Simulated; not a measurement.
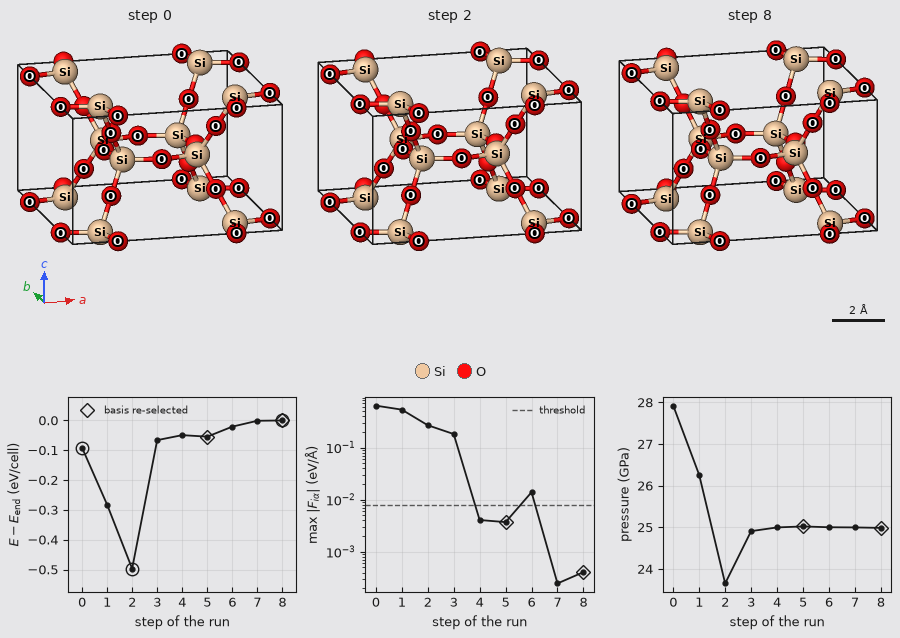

Frames of a relaxation of solid SiO2 (set up in I4/mmm), marked on the history of the run. The picture is a ball-and-stick view of the conventional cell (2 times the calculation's cell), seen slightly off an axis. Lengths and directions refer to the drawn axes.

Case: relaxed at 25 GPa.

All numbers below come from DFT PBE, scalar-relativistic, plane waves, PAW. Settings: plane-wave cutoff 420 eV; k-point mesh 6 × 6 × 6; occupations gaussian; smearing width 0.02 eV; target pressure 25 GPa; no spin polarisation; cell and atoms relaxed; force threshold 0.008 eV/Å; at most 50 steps.

Question: Describe the path.

Answer: The largest moves relative to the cell, 0.12 Å, are those of O atoms. By element the largest moves are O 0.12 Å, Si 0.04 Å. Cell: a = b 8.470 → 8.269 Å (−2.4 %), c 5.090 → 5.294 Å (+4.0 %). Volume −0.9 %. Among the contacts that change: O–Si 1.546 → 1.559 Å, O–Si 1.535 → 1.544 Å. Among the angles between lasting bonds that change: O–Si–O 112.0° → 117.9°, O–Si–O 114.7° → 120.5°, Si–O–Si 155.3° → 149.5°. The space group stays I4/mmm (No. 139). The energy rises by 91.3 meV per cell of the calculation in 6 accepted moves (8 points after the start). With the target pressure of 25 GPa, the enthalpy E + pV changes by −0.159 eV per cell of the calculation. The largest force component goes from 0.64 to 0.00041 eV/Å. Pressure: 27.92 GPa at the start and 24.99 GPa at the end. At 2 points the geometry stayed and the basis and grid were re-selected for the new cell (energy shift of 5.1 meV per cell of the calculation at most each time). Cost: 61 s on 2 threads of Intel(R) Xeon(R) CPU @ 2.60GHz (Ice Lake) (shared host), peak memory 0.61 GiB. Energy changes below include the shifts from bases selected anew. From step 0 to 2: O atoms move most (0.04 Å), volume +1.1 %, energy −0.405 eV per cell of the calculation. From step 2 to 8: O atoms move most (0.08 Å), volume −2.0 %, energy +0.497 eV per cell of the calculation.

| step | E − E(0), meV/atom | largest force component, eV/Å | pressure, GPa | volume, Å³/atom | note |
| --- | --- | --- | --- | --- | --- |
| 0 | 0.00 | 0.6359 | 27.92 | 15.215 |  |
| 1 | -15.90 | 0.5329 | 26.26 | 15.300 |  |
| 2 | -33.79 | 0.2677 | 23.65 | 15.384 |  |
| 3 | 2.11 | 0.1814 | 24.91 | 15.123 |  |
| 4 | 3.51 | 0.0041 | 25.00 | 15.111 |  |
| 5 | 3.08 | 0.0037 | 25.02 | 15.111 | same geometry, new basis |
| 6 | 5.88 | 0.0139 | 25.00 | 15.092 |  |
| 7 | 7.52 | 0.0002 | 25.00 | 15.081 |  |
| 8 | 7.61 | 0.0004 | 24.99 | 15.081 | same geometry, new basis |
